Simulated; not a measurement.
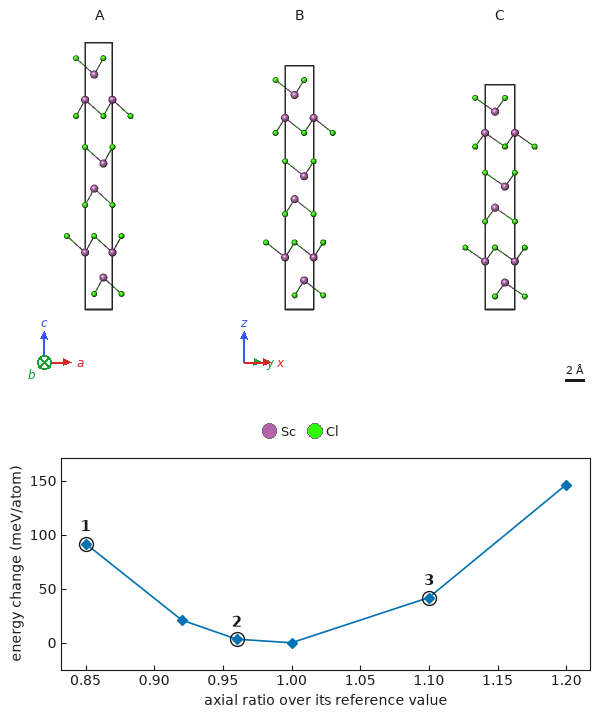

A crystal of ScCl (R-3m): the ratio of the cell's length along z to its lengths across, counted as 1 for the reference, is changed at fixed volume (a c/a path), with the atoms kept at their fractional coordinates. x, y and z are the Cartesian axes of the input. The frames are shuffled; the numbered points of the plot belong to them. Style: ball-and-stick. Shown: the conventional cell (3 times the calculation's cell), along the b axis. Lengths and directions refer to the drawn axes.

Level of theory: DFT r2SCAN, scalar-relativistic, plane waves, PAW. Settings: plane-wave cutoff 500 eV; k-point mesh 18 × 18 × 18; occupations gaussian; smearing width 0.15 eV; no spin polarisation. Energies (free energies at the smearing named) are counted from the cell as listed in its source, which wasn't relaxed.

Q: Which frame belongs to which numbered point?

A: Point 1 is frame C (the relative ratio 0.85, 91.8 meV/atom); 2 is frame B (the relative ratio 0.96, 3.3 meV/atom); 3 is frame A (the relative ratio 1.10, 41.8 meV/atom). The lowest computed point lies at the relative ratio 1.00 (0.0 meV/atom). At the ends of the scan the energy is 91.8 meV/atom (0.85) and 146.4 meV/atom (1.20). The distortion keeps the space group R-3m. At the relative ratio 1.20 the cell of the drawing goes a 3.473 → 3.268 Å, b 3.473 → 3.268 Å, c 26.710 → 30.162 Å.

Time and hardware: 6 of the runs behind this (r2SCAN single point; inputs of 4 atoms) needed 2.2 to 3 min of wall time each (median 2.7 min), on one thread of Arm Neoverse V2. Launch command: `dft run input.yaml --threads 1 --pin off --max-ram 2560MiB --backend cpu --events-out ev --progress --plain --runs-dir out`. The hosts were shared with other jobs. The program was a development build.
